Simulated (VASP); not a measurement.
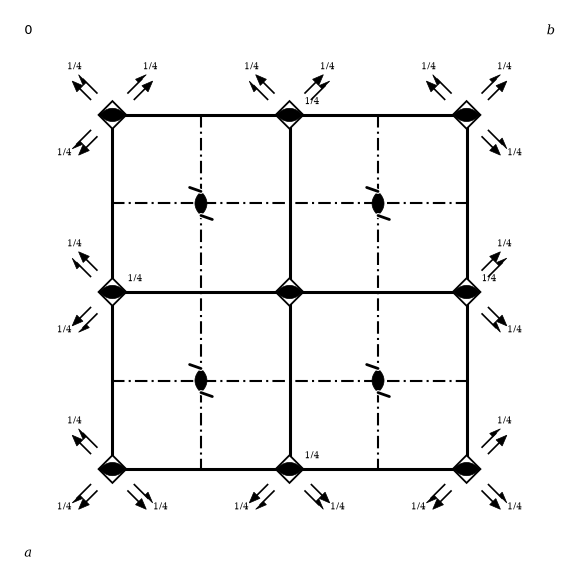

Symmetry elements of a space group, projected down c, computed from the operations of a computed or model structure of composition HgTe.

Graphical symbols as in the International Tables (origin upper left, heights as fractions; handed screw axes are marked by their printed symbols).

Which space group is it?

Answer. I-4m2, No. 119; body-centred tetragonal, point group -42m, 16 general positions a cell.

List the elements shown.

Answer. −4 axes along c at (0, 0; inversion point at height 0), (0, 1/2; inversion point at height 1/4), (1/2, 0; inversion point at height 1/4), (1/2, 1/2; inversion point at height 0); 2₁ axes along c at (1/4, 1/4), (1/4, 3/4), (3/4, 1/4), (3/4, 3/4); mirror planes normal to a, at x = 0, 1/2; n glide planes normal to a, at x = 1/4, 3/4; mirror planes normal to b, at y = 0, 1/2; n glide planes normal to b, at y = 1/4, 3/4; 2 axes along [1 1 0] at heights 0, 1/4; 2 axes along [−1 1 0] at heights 0, 1/4; 2₁ axes along [1 1 0] at heights 0, 1/4; 2₁ axes along [−1 1 0] at heights 0, 1/4. Heights repeat every half period; positions are (a, b) fractions, modulo 1.

Write the general positions (in any order).

Answer. For each centring vector (0, 0, 0), (1/2, 1/2, 1/2):
x, y, z; y, −x, −z; −x, −y, z; −y, x, −z; −x, y, z; −y, −x, −z; x, −y, z; y, x, −z

Run time: the PBE single point behind this (2 atoms in its input) took 39 s on one MPI rank of Intel Xeon Platinum 8559C (Emerald Rapids). Launch command: `mpirun -np 1 vasp_std > vasp.out`. The host was shared, so the time is rough.
